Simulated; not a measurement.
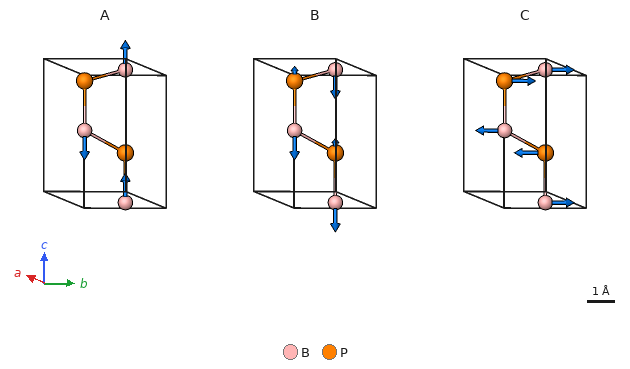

Modes of crystalline BP relaxed at 3 GPa, space group P6₃mc (No. 186), at the zone centre (one member of each degenerate set). Displacements are drawn as blue arrows; their common scale and sign are arbitrary. A ball-and-stick model of the cell of the calculation, seen from a free direction.

The calculation used an electronic-structure code, DFT LDA, scalar-relativistic, plane waves, PAW.

Frequencies are those without the non-analytic (LO–TO) term.

Question: Give the symmetry species and the selection rules of each.

Answer: A is B₁, silent by symmetry (neither infrared- nor Raman-active) (789 cm⁻¹). B is A₁, infrared- and Raman-active by symmetry (821 cm⁻¹). C is E₂, Raman-active by symmetry (212 cm⁻¹).

The LDA phonon run behind this took 98 s (wall time) on one thread of Intel Xeon Platinum 8488C (Sapphire Rapids), with a peak memory of 0.87 GiB. The host was shared, so the time is rough. The program was a development build.
